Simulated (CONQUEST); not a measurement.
## A series of single points on CsI

System: CsI (Pm-3m, 2 atoms in the cell).
Method: Kohn-Sham DFT of a periodic cell, PBE, PseudoDojo NC PBE, no spin polarisation (CONQUEST 1.3).

The 7 runs differ only in the geometry, by an even scaling of the cell at fixed fractional positions. The structure derives from an entry of the Crystallography Open Database.

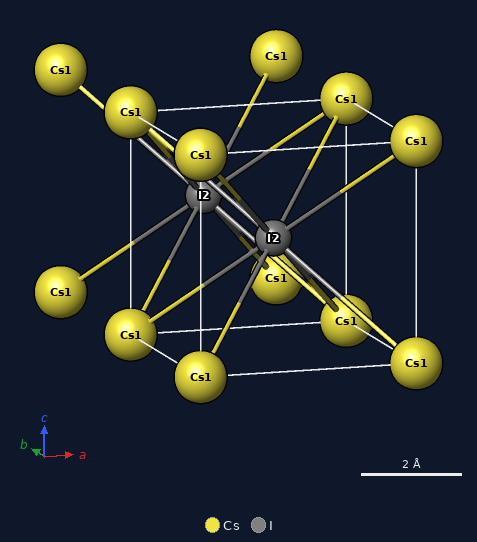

Figure 1. The structure of run 4 (ball-and-stick view of the cell of the calculation, repeated 1 × 2 × 1, seen slightly off an axis; atoms are numbered from 1 in the order of the input).

### Input of run 4
```
IO.Title CsI
IO.Coordinates coords.dat
IO.FractionalAtomicCoords T
IO.Iprint 2
IO.Iprint_init 1
General.NumberOfSpecies 2
General.PseudopotentialType hamann
AtomMove.TypeOfRun static
AtomMove.FullStress T
Grid.PointsAlongX 48
Grid.PointsAlongY 48
Grid.PointsAlongZ 48
DM.SolutionMethod diagon
Diag.MPMesh T
Diag.GammaCentred T
Diag.MPMeshX 6
Diag.MPMeshY 6
Diag.MPMeshZ 6
Diag.kT 0.00183747
minE.SCTolerance 1e-6
SC.MaxIters 100
IO.AtomChargeOutput T
%block ChemicalSpeciesLabel
1 132.910 Cs
2 126.900 I
%endblock
```

Command:
```bash
Conquest
```

Lattice vectors (Å) and fractional positions of run 4:
```
   4.566700    0.000000    0.000000
   0.000000    4.566700    0.000000
   0.000000    0.000000    4.566700
Cs  0.000000  0.000000  0.000000
I   0.500000  0.500000  0.500000
```

Run 5 has the same physical settings and fractional positions; its lattice vectors (Å) are:
```
   4.596944    0.000000    0.000000
   0.000000    4.596944    0.000000
   0.000000    0.000000    4.596944
```

### Results, with one run withheld

| run | volume per atom (Å³) | free energy per atom, from the lowest run given (meV) | pressure (GPa) | gap on the mesh (eV) |
| --- | --- | --- | --- | --- |
| 1 | 44.762 | 24.22 | 1.63 | 4.04 |
| 2 | 45.714 | 15.69 | 1.26 | 4.07 |
| 3 | 46.666 | 9.19 | 0.91 | 4.04 |
| 4 | 47.619 | 4.61 | 0.64 | 3.97 |
| 5 | 48.571 | ? | ? | ? |
| 6 | 49.523 | 0.24 | 0.12 | 3.83 |
| 7 | 50.476 | 0.00 | −0.06 | 3.77 |

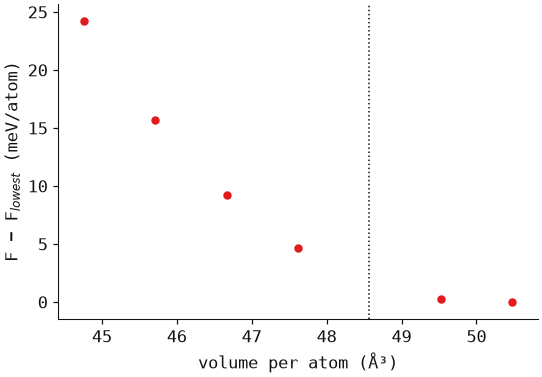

Figure 2. Free energy per atom of the runs given; the dotted line marks run 5.

Fit the runs given and predict run 5.

A cubic polynomial in V^(−2/3) (the Birch–Murnaghan form), fitted to the 6 runs given, misses them by at most 0.03 meV per atom. With x = V^(−2/3) − 0.07636 Å⁻², it reads F = 5.5614 + 4025.8 x + 7.4473e+05 x² + 8.1669e+06 x³ (meV per atom). At run 5 it gives 1.70 meV per atom, and the run itself gives 1.67. The slope of the fit gives a pressure −dF/dV of 0.37 GPa there, and the run prints 0.37 GPa. The fit has its minimum at 50.159 Å³ per atom, where V d²F/dV² gives 10.4 GPa: the bulk modulus at this level, since symmetry fixes the shape and the positions. The gap on the mesh lies between 3.77 eV (run 7) and 4.07 eV (run 2); run 5 has 3.90 eV. These are gaps of this functional on this mesh, which can miss the band edges; they aren't the measured gap.

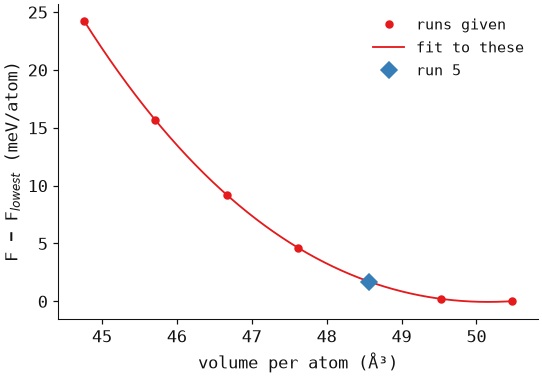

Figure 3. The fit and the withheld run.

### Some lines of the output (run 5)
```
[...]
      Using Fermi-Dirac smearing
          DFT Total Energy                 :       -36.413086201653527 Ha
          DFT Total Energy                 :       -36.416723193267288 Ha
          DFT Total Energy                 :       -36.416773614167965 Ha
          DFT Total Energy                 :       -36.416781721706442 Ha
          DFT Total Energy                 :       -36.416781951347865 Ha
          DFT Total Energy                 :       -36.416781951243188 Ha
          DFT Total Energy                 :       -36.416781953116924 Ha
      |* DFT total energy        =       -36.416781953116924 Ha
    force: Average pressure:      0.36758764 GPa
```

Notes: With a small basis of atomic orbitals these values can differ much from converged plane-wave results.

Run times: 7 timed runs behind this (PBE equation of state) took 49 to 54 s of wall time each (median 52 s), on one thread of Intel Xeon Platinum 8488C (Sapphire Rapids). The hosts were shared, so the times are rough.
